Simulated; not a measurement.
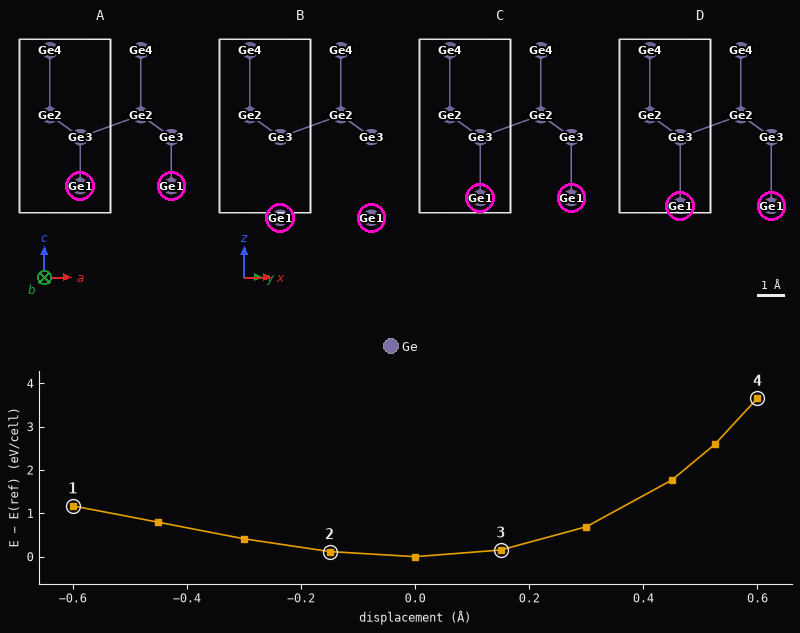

A scan of crystalline Ge (P6_3/mmc): Ge1 (one in each cell of 4 atoms) is moved along Cartesian [0 0 1], all else fixed. The frames are shuffled; the numbered points of the plot belong to them. The picture is a ball-and-stick view of the cell of the calculation, repeated 2 × 2 × 1 with one cell outlined, seen along the b axis. The ringed atoms are those of the scanned coordinate.

These are results of DFT PBEsol, scalar-relativistic, plane waves, PAW, not measurements. Settings: plane-wave cutoff 420 eV; k-point mesh 12 × 12 × 8; occupations gaussian; smearing width 0.15 eV; no spin polarisation. Energies (free energies at the smearing named) are counted from the relaxed crystal.

**Which frame belongs to which numbered point?**

Point 1 is frame B (the displacement −0.60 Å, 1.17 eV/cell); 2 is frame D (the displacement −0.15 Å, 0.12 eV/cell); 3 is frame C (the displacement 0.15 Å, 0.15 eV/cell); 4 is frame A (the displacement 0.60 Å, 3.66 eV/cell). Of the computed points the lowest is at the displacement 0.00 Å, 0.00 eV/cell. The end points stand at 1.17 eV/cell (−0.60 Å) and 3.66 eV/cell (0.60 Å). A fit over the points gives a curvature at zero of about 12 eV/Å². The well is lopsided: at ±0.600 Å the energy is 3.1 times higher on the positive side. At the highest point the shortest interatomic distance is 1.87 Å, against 2.45 Å in the reference. The distortion takes the space group from P6_3/mmc to P3m1.

Time and hardware: 10 of the runs behind this (PBEsol single point; inputs of 4 atoms) needed 7.2 to 30 s of wall time each (median 19 s), on 1 to 2 threads of AMD EPYC 7R43 (Zen 3) or Intel Xeon Platinum 8488C (Sapphire Rapids). Launch command of the longest: `dft run input.yaml --threads 1 --pin off --max-ram 2560MiB --backend cpu --events-out ev --progress --plain --runs-dir out`. The hosts were shared with other jobs. The program was a development build.
